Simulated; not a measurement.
**A point defect in GaP: densities and their changes**

Supercell: a = 9.19 Å, b = 9.19 Å, c = 13.15 Å, α = 109.39°, β = 109.39°, γ = 92.83°.

Level of theory: DFT PBE, scalar-relativistic, plane waves, PAW.

Core electrons are frozen (PAW), so the maps are meaningful between the atoms, not at the nuclei.

Part 1: The defect

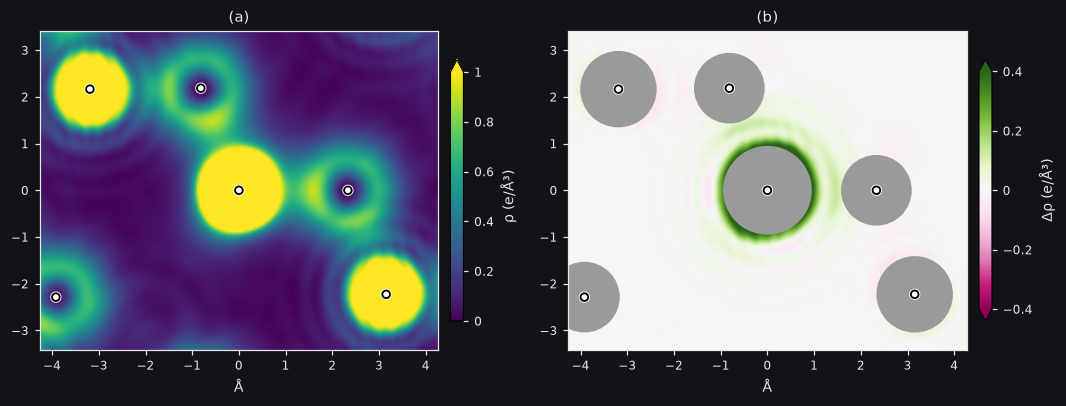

A point defect in GaP, in a 48-site supercell (relaxed): (a) valence pseudo-density and (b) its difference from the perfect crystal, on a plane through the defect site (centre) and two of its neighbours; periodic copies of the defect may show near the edges. Circles mark nuclei; grey discs cover the cores in (b).

Host space group P6_3mc; k mesh 2×2×2, Gaussian smearing of 0.05 eV; spin-polarised. The host cell comes from a database of computed structures, not from a measurement. Periodic copies of the defect are only 9.2 Å apart, so its states may overlap. The defect started at one place with small seeded moments; other sites and spin states weren't tried.

> Which defect is it: interstitial H, a gallium vacancy or Mo on a gallium site?

Mo on a gallium site: the site holds an atom whose density differs from that of its host twins. Counted by group (filled d shells left out), the cell holds 3 valence electrons more than the perfect one.

Part 2: Spin

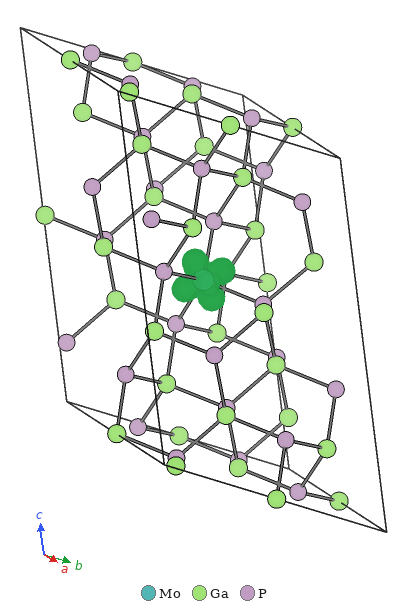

Mo on a gallium site in GaP (48-site supercell, relaxed). Spin density (up less down): green surfaces at +0.08, none at −0.08 e/Å³, in the supercell (defect at the centre) seen slightly off an axis.

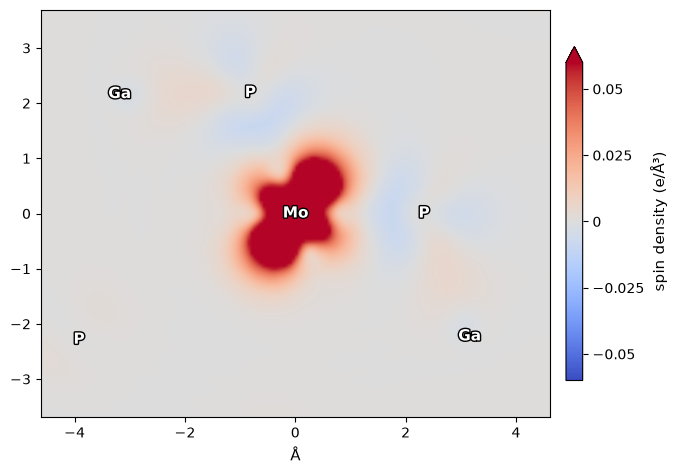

The same field as a map on a plane through the defect site (centre) and two of its neighbours; periodic copies of the defect may show near the edges.

> What does the spin density show?

The supercell carries 1.0 μB.
- The unpaired spin is localised: about 90 % of it stands above the even share that like atoms far from the site hold, and about 80 % lies on the five atoms within 2.4 Å of the site, out of 48. The largest shares are on the Mo atom at the site (65 %).
- Shares are sums over atomic cells sized by the Bader volumes, so neighbours' cells catch the tails of the central atom's orbitals, and their own moments can be near zero or opposite.

Part 3: States near the Fermi level

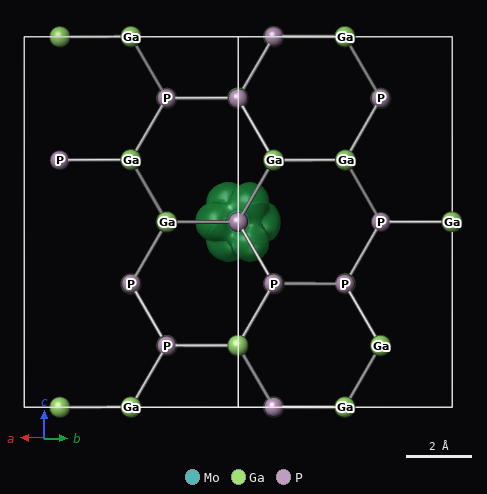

*Mo on a gallium site in GaP (48-site supercell, relaxed). Density of the Kohn–Sham states between −0.57 and +0.17 eV from the Fermi level, scaled to one electron: green surface at 0.02 1/Å³, in the supercell (defect at the centre) seen along [110].*

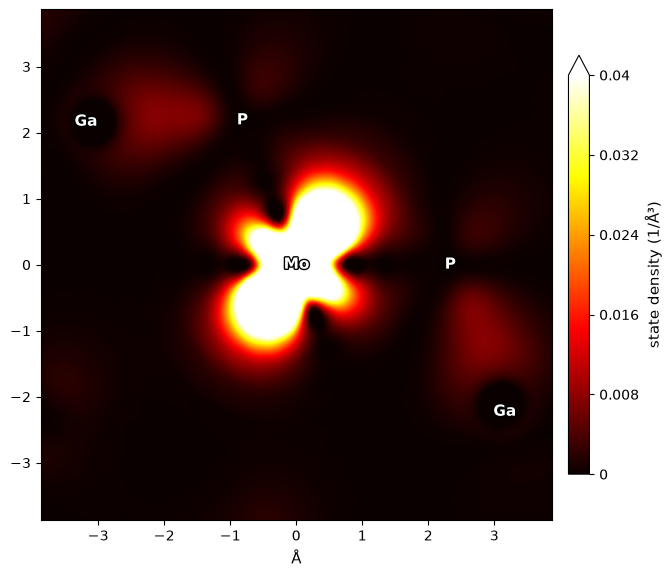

Also shown: a map on a plane through the defect site (centre) and two of its neighbours; periodic copies of the defect may show near the edges.

> Describe this state.

The summed density of these states is localised: about 75 % of it stands above the even share that like atoms far from the site hold, and about 65 % lies on the five atoms within 2.4 Å of the site, out of 48. The largest shares are on the Mo atom at the site (45 %) and four P atoms 2.4 Å from the site (20 % together).
Shares are sums over atomic cells sized by the Bader volumes.
Projected on a minimal set of atomic orbitals, a measure other than the cells, its character is Mo 4d (60 %), Ga 4p (15 %) and P 3p (15 %).
The window holds 4 spin-orbitals, partly filled.
The perfect supercell's gap on this k mesh is 1.4 eV (semilocal functionals narrow gaps, and a coarse mesh can miss the band edges).

Part 4: Changing the charge

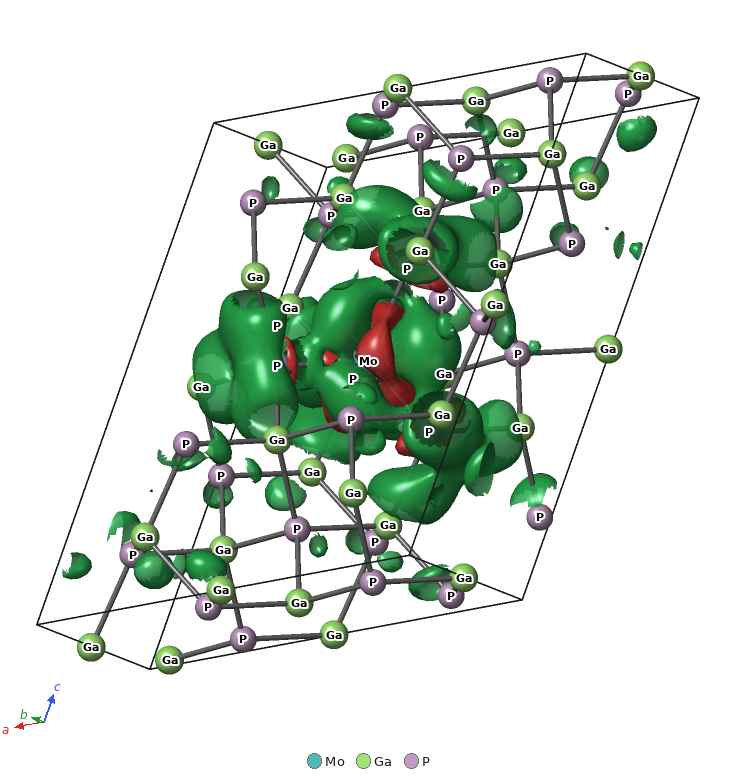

Mo on a gallium site in GaP (48-site supercell, charge +1 at the neutral defect's positions). Change of density from the neutral defect, for each electron removed, positive where density is lost: green surfaces at +0.003 and red ones at −0.003 1/Å³, in the supercell (defect at the centre) seen at an oblique angle (the regions close to the nuclei are left out). Cores are masked to 1.0 Å (Mo), 0.8 Å (Ga) and 0.8 Å (P).

Host space group P6_3mc; k mesh 2×2×2, Gaussian smearing of 0.05 eV; spin-polarised; the charge is compensated by a uniform background, with no correction for the cell's size. The host cell comes from a database of computed structures, not from a measurement. Periodic copies of the defect are only 9.2 Å apart, so its states may overlap. The defect started at one place with small seeded moments; other sites and spin states weren't tried.

> Where does the charge come from or go?

The map is the change of the whole density, so it holds the host's screening as well as the carrier: about 15 % of it stands above the even share that like atoms far from the site hold, and about 25 % lies on the five atoms within 2.4 Å of the site, out of 48. The largest shares are on the Mo atom at the site (10 %).
- Shares are sums over atomic cells sized by the Bader volumes.
- The moment goes from 1.0 to 2.0 μB.
- The moment changes by about one μB, so the electron removed is of one spin; this alone doesn't say whether it belongs to the defect or to a host band.
- The neutral cell has no gap at its Fermi level: its highest electrons sit in a partly filled band, so moments needn't be whole; PBE's narrow gaps, its spreading of carriers and the small cell can add to this.

Run times: 5 timed runs behind this (inputs of 48 atoms) took 11 s to 3 min of wall time each (median 2.3 min), on 8 threads of Intel Xeon Platinum 8488C (Sapphire Rapids). Launch command: `dft run input.yaml --threads 8 --pin off --max-ram 16384MiB --backend cpu --events-out ev --progress --plain --runs-dir out`. The machines were shared, and the program was a development build.
